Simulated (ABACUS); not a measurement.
## Run report: Ta, band-structure run

- system: Ta (Im-3m, 1 atom in the cell)
- method: Kohn-Sham DFT of a periodic cell, HLE16, SPMS ONCV 1.0 PBE, no spin polarisation (ABACUS 3.10.1)

The structure derives from an entry of the Crystallography Open Database. It belongs to a series of runs on one base structure; here: bands on the converged density.

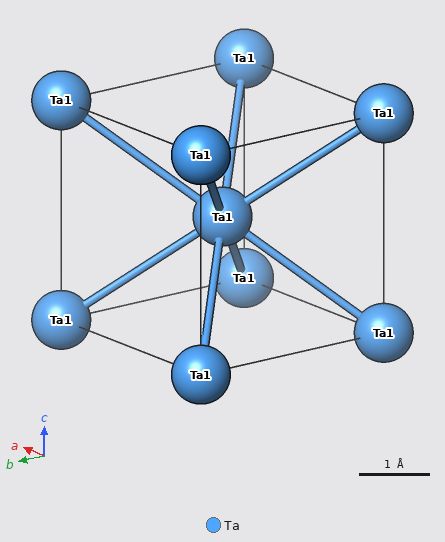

*The structure (ball-and-stick view of the cell 2 times as large as that of the calculation, set on its symmetry axes, seen at an oblique angle; atoms are numbered from 1 in the order of the input).*

Near neighbours in the crystal (not all of them lie inside the picture): Ta has 8 Ta at 2.86 Å.

## Results in brief

- outcome: converged
- space group (tolerance 0.01 Å): Im-3m (229)
- electrons treated: 13
- Fermi energy of the self-consistent step: 15.119 eV
- hardware: 4 threads of AMD EPYC (Zen 5), 16 GiB of memory available, shared host
- wall time: 0.96 s (CPU time 3.6 s)
- peak memory: 0.36 GiB

Spin–orbit coupling is left out, which matters for Ta.

## The input
```
INPUT_PARAMETERS
suffix              Ta
calculation         nscf
basis_type          pw
pseudo_dir          ./
symmetry            -1
dft_functional      GGA_XC_HLE16
ecutwfc             60.0
pseudo_rcut         10
nspin               1
nbands              17
ks_solver           dav
smearing_method     fd
smearing_sigma      0.00367493
scf_thr             1e-08
scf_nmax            100
mixing_type         broyden
mixing_beta         0.7
init_chg            file
pw_diag_thr         1e-07
out_band            1
kpar                4
```

## File STRU
```
ATOMIC_SPECIES
Ta 180.9479 73_Ta_13_2.2_2.6_pbe_n_v1.0.upf

LATTICE_CONSTANT
1.8897261246

LATTICE_VECTORS
-1.6512800000 1.6512800000 1.6512800000
1.6512800000 -1.6512800000 1.6512800000
1.6512800000 1.6512800000 -1.6512800000

ATOMIC_POSITIONS
Direct

Ta
0.0
1
0.0000000000 0.0000000000 0.0000000000 1 1 1
```

## File KPT
```
K_POINTS
8
Line
0.00000000 0.00000000 0.00000000 10 // G
0.50000000 -0.50000000 0.50000000 10 // H
0.00000000 0.00000000 0.50000000 10 // N
0.00000000 0.00000000 0.00000000 10 // G
0.25000000 0.25000000 0.25000000 10 // P
0.50000000 -0.50000000 0.50000000 1 // H
0.25000000 0.25000000 0.25000000 10 // P
0.00000000 0.00000000 0.50000000 1 // N
```

Launch command:
```bash
OMP_NUM_THREADS=1 mpirun -np 4 abacus > log
```

## Output
```
ABACUS v3.10.1

               Atomic-orbital Based Ab-initio Computation at UStc

 ------------------------------------------------------------------------------------

 READING GENERAL INFORMATION
                           global_out_dir = OUT.Ta/
                           global_in_card = INPUT
                               pseudo_dir = ./
                              orbital_dir =
                                    DSIZE = 4
                                    GSIZE = 1

 READING UNITCELL INFORMATION
                                    ntype = 1
                  lattice constant (Bohr) = 1.88973
              lattice constant (Angstrom) = 1

 READING ATOM TYPE 1
                               atom label = Ta
                      L=0, number of zeta = 1
                      L=1, number of zeta = 1
                      L=2, number of zeta = 1
             number of atom for this type = 1

                        TOTAL ATOM NUMBER = 1
DIRECT COORDINATES
    atom                   x                   y                   z     mag                  vx                  vy                  vz
taud_Ta1            0.0000000000        0.0000000000        0.0000000000  0.0000        0.0000000000        0.0000000000        0.0000000000

                          Volume (Bohr^3) = 121.54
                             Volume (A^3) = 18.0103

 Lattice vectors: (Cartesian coordinate: in unit of a_0)
             -1.65128            +1.65128            +1.65128
             +1.65128            -1.65128            +1.65128
             +1.65128            +1.65128            -1.65128
 Reciprocal vectors: (Cartesian coordinate: in unit of 2 pi/a_0)
                   +0           +0.302795           +0.302795
            +0.302795                  +0           +0.302795
            +0.302795           +0.302795                  +0
 The esolver type has been set to : ksdft_pw

                PAO radial cut off (Bohr) = 10

 Read in pseudopotential file is 73_Ta_13_2.2_2.6_pbe_n_v1.0.upf
                     pseudopotential type = NC
          exchange-correlation functional = PBE
                 nonlocal core correction = 1
                        valence electrons = 13
                                     lmax = 3
                           number of zeta = 4
                     number of projectors = 8
                           L of projector = 0
                           L of projector = 0
                           L of projector = 1
                           L of projector = 1
                           L of projector = 2
                           L of projector = 2
                           L of projector = 3
                           L of projector = 3
 XC functional updated to : GGA_XC_HLE16
          exchange-correlation functional = GGA_XC_HLE16
     initial pseudo atomic orbital number = 10

 SETUP THE ELECTRONS NUMBER
            electron number of element Ta = 13
      total electron number of element Ta = 13
            AUTOSET number of electrons:  = 13
                           occupied bands = 7
                                   NBANDS = 17
                                   NLOCAL = 9

%%%%%%%%%%%%%%%%%%%%%%%%%%%%%%%%%%%%%%%%%%%%%%%%%%%%%%%%%%%%%%%%%%%%%%%%%%%%%%%%%%%%%%%%%%%%%%%%%%%%%%%%%%
 Warning: the number of valence electrons in pseudopotential > 5 for Ta: [Xe] 4f14 5d3 6s2
 Pseudopotentials with additional electrons can yield (more) accurate outcomes, but may be less efficient.
 If you're confident that your chosen pseudopotential is appropriate, you can safely ignore this warning.
%%%%%%%%%%%%%%%%%%%%%%%%%%%%%%%%%%%%%%%%%%%%%%%%%%%%%%%%%%%%%%%%%%%%%%%%%%%%%%%%%%%%%%%%%%%%%%%%%%%%%%%%%%

 SETUP THE PLANE WAVE BASIS
 energy cutoff for charge/potential (unit:Ry) = 240
            fft grid for charge/potential = [ 27, 27, 27 ]
                        fft grid division = [ 1, 1, 1 ]
        big fft grid for charge/potential = [ 27, 27, 27 ]
                                     nbxx = 19683
                                     nrxx = 19683

 SETUP PLANE WAVES FOR CHARGE/POTENTIAL
                    number of plane waves = 7707
                         number of sticks = 531

 PARALLEL PW FOR CHARGE/POTENTIAL
     PROC   COLUMNS(POT)             PW
        1            531           7707
 --------------- sum -------------------
        1            531           7707
                            number of |g| = 111
                                  max |g| = 21.6377
                                  min |g| = 0

----------- Double Check Mixing Parameters Begin ------------
mixing_type: broyden
mixing_beta: 0.7
mixing_gg0: 1
mixing_gg0_min: 0.1
mixing_ndim: 8
----------- Double Check Mixing Parameters End ------------

 SETUP K-POINTS
                                    nspin = 1
                                   nkstot = 62
K-POINTS DIRECT COORDINATES
 KPOINTS    DIRECT_X    DIRECT_Y    DIRECT_Z  WEIGHT
       1  0.00000000  0.00000000  0.00000000  1.0000
       2  0.05000000 -0.05000000  0.05000000  1.0000
       3  0.10000000 -0.10000000  0.10000000  1.0000
       4  0.15000000 -0.15000000  0.15000000  1.0000
       5  0.20000000 -0.20000000  0.20000000  1.0000
       6  0.25000000 -0.25000000  0.25000000  1.0000
       7  0.30000000 -0.30000000  0.30000000  1.0000
       8  0.35000000 -0.35000000  0.35000000  1.0000
       9  0.40000000 -0.40000000  0.40000000  1.0000
      10  0.45000000 -0.45000000  0.45000000  1.0000
      11  0.50000000 -0.50000000  0.50000000  1.0000
      12  0.45000000 -0.45000000  0.50000000  1.0000
      13  0.40000000 -0.40000000  0.50000000  1.0000
      14  0.35000000 -0.35000000  0.50000000  1.0000
      15  0.30000000 -0.30000000  0.50000000  1.0000
      16  0.25000000 -0.25000000  0.50000000  1.0000
      17  0.20000000 -0.20000000  0.50000000  1.0000
      18  0.15000000 -0.15000000  0.50000000  1.0000
      19  0.10000000 -0.10000000  0.50000000  1.0000
      20  0.05000000 -0.05000000  0.50000000  1.0000
      21  0.00000000  0.00000000  0.50000000  1.0000
      22  0.00000000  0.00000000  0.45000000  1.0000
      23  0.00000000  0.00000000  0.40000000  1.0000
      24  0.00000000  0.00000000  0.35000000  1.0000
      25  0.00000000  0.00000000  0.30000000  1.0000
      26  0.00000000  0.00000000  0.25000000  1.0000
      27  0.00000000  0.00000000  0.20000000  1.0000
      28  0.00000000  0.00000000  0.15000000  1.0000
      29  0.00000000  0.00000000  0.10000000  1.0000
      30  0.00000000  0.00000000  0.05000000  1.0000
[... 32 further k points ...]

           k-point number in this process = 16
       minimum distributed K point number = 15

[... K-POINTS CARTESIAN COORDINATES: 16 rows ...]

[... K-POINTS DIRECT COORDINATES: 16 rows ...]

 SETUP PLANE WAVES FOR WAVE FUNCTIONS
     energy cutoff for wavefunc (unit:Ry) = 60
              fft grid for wave functions = [ 27, 27, 27 ]
                    number of plane waves = 1409
                         number of sticks = 169

 PARALLEL PW FOR WAVE FUNCTIONS
     PROC   COLUMNS(POT)             PW
        1            169           1409
 --------------- sum -------------------
        1            169           1409

 SETUP NONLOCAL PSEUDOPOTENTIALS IN PLANE WAVE BASIS
 Ta non-local projectors:
 projector 1 L=0
 projector 2 L=0
 projector 3 L=1
 projector 4 L=1
 projector 5 L=2
 projector 6 L=2
 projector 7 L=3
 projector 8 L=3
      TOTAL NUMBER OF NONLOCAL PROJECTORS = 32

 Init Non-Local PseudoPotential table :
 Init Non-Local-Pseudopotential done.

                                     npwx = 976

 Make real space PAO into reciprocal space.
       max mesh points in Pseudopotential = 1001
     dq(describe PAO in reciprocal space) = 0.01
                                    max q = 934

 number of pseudo atomic orbitals for Ta is 4
WARNING: norm of atomic wavefunction # 3 of atomic type Ta is 0.999937, renormalized
WARNING: norm of atomic wavefunction # 4 of atomic type Ta is 0.999865, renormalized

 -------------------------------------------
 NONSELF-CONSISTENT
 -------------------------------------------
                                 init_chg = file
 try to read charge from file
 Read in the charge density: OUT.Ta//Ta-CHARGE-DENSITY.restart

 PW ALGORITHM --------------- ION=   1  ELEC=   1--------------------------------
 k(1/62) Iter steps (avg)=12 threshold=1e-07
 k(2/62) Iter steps (avg)=13 threshold=1e-07
 k(3/62) Iter steps (avg)=11 threshold=1e-07
 k(4/62) Iter steps (avg)=15 threshold=1e-07
 k(5/62) Iter steps (avg)=25 threshold=1e-07
 k(6/62) Iter steps (avg)=24 threshold=1e-07
 k(7/62) Iter steps (avg)=18 threshold=1e-07
 k(8/62) Iter steps (avg)=14 threshold=1e-07
 k(9/62) Iter steps (avg)=16 threshold=1e-07
 k(10/62) Iter steps (avg)=21 threshold=1e-07
 k(11/62) Iter steps (avg)=14 threshold=1e-07
 k(12/62) Iter steps (avg)=25 threshold=1e-07
 k(13/62) Iter steps (avg)=18 threshold=1e-07
 k(14/62) Iter steps (avg)=17 threshold=1e-07
 k(15/62) Iter steps (avg)=15 threshold=1e-07
 k(16/62) Iter steps (avg)=14 threshold=1e-07
[... levels at 16 k points of this process ...]

 Density error is 0.00000000000
                          Error Threshold = 1.00000000000e-07
----------------------------------------------------------
     Energy           Rydberg                 eV
----------------------------------------------------------
 E_KohnSham     -138.2733889234      -1881.3059711290
 E_KS(sigma->0) -138.2726037062      -1881.2952877003
 E_Harris       -138.2733889234      -1881.3059711290
 E_band         -12.2624819165       -166.8396256868
 E_one_elec     -19.2377443226       -261.7429394548
 E_Hartree      16.6522097305        226.5649366260
 E_xc           -37.1384604568       -505.2946771595
 E_Ewald        -98.5478234401       -1340.8119242834
 E_entropy(-TS) -0.0015704345        -0.0213668573
 E_descf        0.0000000000         0.0000000000
 E_exx          0.0000000000         0.0000000000
 E_Fermi        1.1538015489         15.6982754257
----------------------------------------------------------

 charge density convergence is achieved
 final etot is -1881.3059711 eV
 EFERMI = 15.698275426 eV

 STATE ENERGY(eV) AND OCCUPATIONS    NSPIN == 1
 1/16 kpoint (Cartesian) = 0.0000 0.0000 0.0000 (959 pws)
       1       -54.8041      0.0322581
       2       -19.9154      0.0322581
       3       -19.9154      0.0322581
       4       -19.9154      0.0322581
       5        7.49740      0.0322581
       6        15.7446     0.00915240
       7        15.7446     0.00915236
       8        15.7446     0.00915233
       9        18.8121    2.89668e-29
      10        18.8121    2.89668e-29
      11        30.1162        0.00000
      12        30.1162        0.00000
      13        30.1162        0.00000
      14        40.6114        0.00000
      15        40.6114        0.00000
      16        43.6868        0.00000
      17        43.6868        0.00000

 2/16 kpoint (Cartesian) = 0.0000 0.030280 0.0000 (955 pws)
       1       -54.7996      0.0322581
       2       -19.9502      0.0322581
       3       -19.9315      0.0322581
       4       -19.9315      0.0322581
       5        7.71022      0.0322581
       6        15.7162      0.0132708
       7        15.7162      0.0132708
       8        15.8446     0.00164135
       9        18.4754    2.43866e-26
      10        18.9300    2.74231e-30
      11        30.4541        0.00000
      12        30.4826        0.00000
      13        30.4826        0.00000
      14        38.3401        0.00000
      15        40.9414        0.00000
      16        43.4183        0.00000
      17        43.4183        0.00000

 3/16 kpoint (Cartesian) = 0.0000 0.060559 0.0000 (951 pws)
       1       -54.7864      0.0322581
       2       -20.0453      0.0322581
       3       -19.9785      0.0322581
       4       -19.9785      0.0322581
       5        8.32379      0.0322581
       6        15.6683      0.0208189
       7        15.6683      0.0208189
       8        16.1411    4.59270e-06
       9        17.6084    8.26233e-19
      10        19.2522    4.36203e-33
      11        31.3038        0.00000
      12        31.5219        0.00000
      13        31.5219        0.00000
      14        35.0662        0.00000
      15        41.9465        0.00000
      16        42.4861        0.00000
      17        42.4861        0.00000

 4/16 kpoint (Cartesian) = 0.0000 0.090839 0.0000 (967 pws)
       1       -54.7663      0.0322581
       2       -20.1771      0.0322581
       3       -20.0524      0.0322581
       4       -20.0524      0.0322581
       5        9.26328      0.0322581
       6        15.6873      0.0178977
       7        15.6873      0.0178977
       8        16.4807    5.16168e-09
       9        16.6234    2.97446e-10
      10        19.6658    1.11490e-36
      11        32.2104        0.00000
      12        32.3612        0.00000
      13        33.0423        0.00000
      14        33.0423        0.00000
      15        40.8723        0.00000
      16        40.8723        0.00000
      17        43.6440        0.00000

 5/16 kpoint (Cartesian) = 0.0000 0.12112 0.0000 (952 pws)
       1       -54.7418      0.0322581
       2       -20.3162      0.0322581
       3       -20.1465      0.0322581
       4       -20.1465      0.0322581
       5        10.3970      0.0322581
       6        15.3009      0.0322467
       7        15.8624     0.00116683
       8        15.8624     0.00116683
       9        17.2715    6.98474e-16
      10        19.9473    3.99711e-39
      11        30.2823        0.00000
      12        33.4155        0.00000
      13        34.4533        0.00000
      14        34.4533        0.00000
      15        39.3145        0.00000
      16        39.3145        0.00000
      17        46.0029        0.00000

 6/16 kpoint (Cartesian) = 0.0000 0.15140 0.0000 (944 pws)
       1       -54.7157      0.0322581
       2       -20.4370      0.0322581
       3       -20.2522      0.0322581
       4       -20.2522      0.0322581
       5        11.5055      0.0322581
       6        14.1939      0.0322581
       7        16.2603    4.23839e-07
       8        16.2603    4.23839e-07
       9        18.0534    1.12740e-22
      10        19.9155    7.55711e-39
      11        29.6761        0.00000
      12        33.9654        0.00000
      13        33.9654        0.00000
      14        34.3818        0.00000
      15        39.8153        0.00000
      16        39.8153        0.00000
      17        45.0186        0.00000

[... levels at 10 further k points ...]

 --------------------------------------------
 !FINAL_ETOT_IS -1881.305971128997 eV
 --------------------------------------------

 Output bands in file: OUT.Ta/BANDS_1.dat
```

## Standard output
```
ABACUS v3.10.1

               Atomic-orbital Based Ab-initio Computation at UStc

 dft_functional readin is: GGA_XC_HLE16
 dft_functional in pseudopot file is: PBE
 Please make sure this is what you need

%%%%%%%%%%%%%%%%%%%%%%%%%%%%%%%%%%%%%%%%%%%%%%%%%%%%%%%%%%%%%%%%%%%%%%%%%%%%%%%%%%%%%%%%%%%%%%%%%%%%%%%%%
 Warning: the number of valence electrons in pseudopotential > 5 for Ta: [Xe] 4f14 5d3 6s2
 Pseudopotentials with additional electrons can yield (more) accurate outcomes, but may be less efficient.
 If you're confident that your chosen pseudopotential is appropriate, you can safely ignore this warning.
%%%%%%%%%%%%%%%%%%%%%%%%%%%%%%%%%%%%%%%%%%%%%%%%%%%%%%%%%%%%%%%%%%%%%%%%%%%%%%%%%%%%%%%%%%%%%%%%%%%%%%%%%

 UNIFORM GRID DIM        : 27 * 27 * 27
 UNIFORM GRID DIM(BIG)   : 27 * 27 * 27
func,idGGA_XC_HLE16 545
 ---------------------------------------------------------
 ---------------------------------------------------------
 SPIN    KPOINTS         PROCESSORS  THREADS
 1       62              4           4
 ---------------------------------------------------------
 Use plane wave basis
 ---------------------------------------------------------
 ELEMENT NATOM       XC
 Ta      1
 ---------------------------------------------------------
 Initial plane wave basis and FFT box
 ---------------------------------------------------------
 -------------------------------------------
 NONSELF-CONSISTENT :
 -------------------------------------------
 START CHARGE      : file
 ITER       ETOT/eV          EDIFF/eV         DRHO     TIME/s
 DA1     -1.88130597e+03   0.00000000e+00   0.0000e+00   0.69
```
